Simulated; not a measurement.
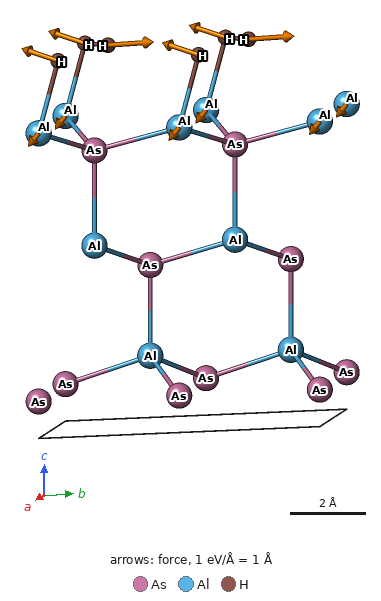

Starting geometry of a slab of composition Al3As3H2 (cut from the F-43m phase) with the computed forces as orange arrows. The picture is a ball-and-stick view of the 1 × 2 repeat of the cell, outlined in the plane, without the vacuum, seen slightly off an axis.

Case: H2 put at a bridge As-As site. The slab is the (1 1 1) face of AlAs with H2 on it. 3 atoms are held fixed.

Level of theory: DFT PBEsol, scalar-relativistic, plane waves, PAW. Settings: plane-wave cutoff 420 eV; k-point mesh 9 × 9 × 1; occupations gaussian; smearing width 0.05 eV; no spin polarisation; dipole correction; atoms relaxed in a fixed cell; force threshold 0.03 eV/Å; at most 70 steps.

### Is this structure relaxed? If not, where do the atoms go?

It isn't relaxed: the largest force vector, on an H atom, is 1.46 eV/Å. The final displacements have little in common with the starting forces (cosine between the two patterns 0.13). Over 13 accepted moves (15 points after the start) the energy falls by 0.224 eV per cell of the calculation. Largest force component left free by the constraints: 1.4 eV/Å at the start, 0.0073 eV/Å at the end. 2 steps only repeated the SCF at the same geometry. The forces were under the threshold at step 8 (counted from 0), but the run went on from there. An H atom moves most: 1.42 Å at 83° to the normal (+c side). By element the largest moves are H 1.42 Å, Al 0.03 Å, As 0.02 Å. The lattice vectors keep their values. Near-neighbour distances that change, for instance: Al–H 2.020 → 2.747 Å, Al–As 2.578 → 2.547 Å, H–H 0.750 → 0.778 Å, Al–As 2.430 → 2.439 Å.

Limits of the set-up: the periodic images lie only 4.0 Å apart, so the values are limited by the cell's size.

Cost: the PBEsol relaxation behind this (8 atoms in its input) took 3.2 min on 4 threads of Intel Xeon Platinum 8259CL (Skylake/Cascade Lake), with a peak memory of 1.1 GiB. The command was `dft run input.yaml --threads 4 --pin off --max-ram 10240MiB --backend cpu --events-out ev --progress --plain --runs-dir out`. The host was shared, and the program was a development build.
